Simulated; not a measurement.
A structure file:

```xyz
24
Lattice="3.2007 0.0000 0.0000 0.0000 6.7316 0.0000 0.0000 0.0000 27.7104" Properties=species:S:1:pos:R:3 pbc="T T T"
O     3.2007    0.0005    7.4037
O     1.6004    4.6147    8.6798
Sn    1.6004    0.0003    8.5672
Sn    0.0000    3.3661    8.9675
O     1.6004    2.1174    8.6802
O     3.2007    0.0001   10.0221
O     0.0000    3.3663   10.9570
O     1.6004    1.3187   12.1530
Sn    1.6004    3.3662   12.3024
Sn    3.2007    0.0004   12.0445
O     1.6004    5.4136   12.1533
O     0.0000    3.3661   13.5733
O     3.2007    0.0006   14.1371
O     1.6004    4.6846   15.5572
Sn    1.6004    0.0005   15.4080
Sn    0.0000    3.3663   15.6659
O     1.6004    2.0479   15.5575
O     3.2007    0.0003   16.7534
O     0.0000    3.3665   17.6883
O     1.6004    1.2492   19.0302
Sn    1.6004    3.3663   19.1432
Sn    3.2007    0.0005   18.7429
O     1.6004    5.4835   19.0306
O     0.0000    3.3661   20.3067
```

Q: Before looking at a picture, describe the arrangement of atoms.

A: Its composition is SnO2. The cell comprises 8 formula units: 8 Sn, 16 O. Taking every contact within bonding distance, one finds Sn 5 to 6 (mean 5.8) and O 2 to 3 (mean 2.9). The contacts within bonding distance build SnO2 layers parallel to (001).

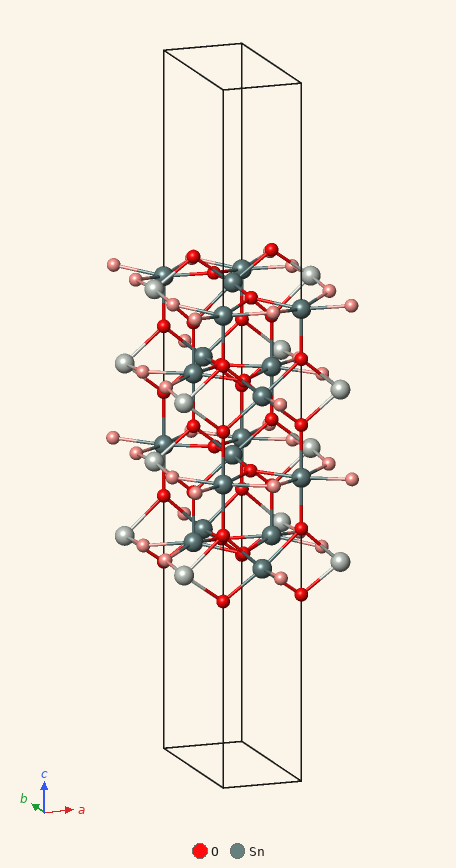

Ball-and-stick drawing of the structure, looking slightly off an axis. The box is the simulation cell; atoms on or close to its faces, edges and corners are drawn wherever they repeat. Atoms outside the box are added where they are bonded to one inside, in fainter colours.

The cell started as a structure based on an entry of the Materials Project, from which, or from its relaxed cell, a slab was cut. The atoms were relaxed in a fixed cell with the program, DFT r2SCAN, scalar-relativistic, plane waves, PAW.

Timing: the r2SCAN relaxation behind this (24 atoms in its input) took 30 min (wall time) on 2 threads of Intel Xeon at 2.5 GHz (Skylake/Cascade Lake), with a peak memory of 3.1 GiB. The command was `dft run input.yaml --threads 2 --pin off --max-ram 5120MiB --backend cpu --events-out ev --progress --plain --runs-dir out`. The host was shared, so the time is rough. The program was a development build.
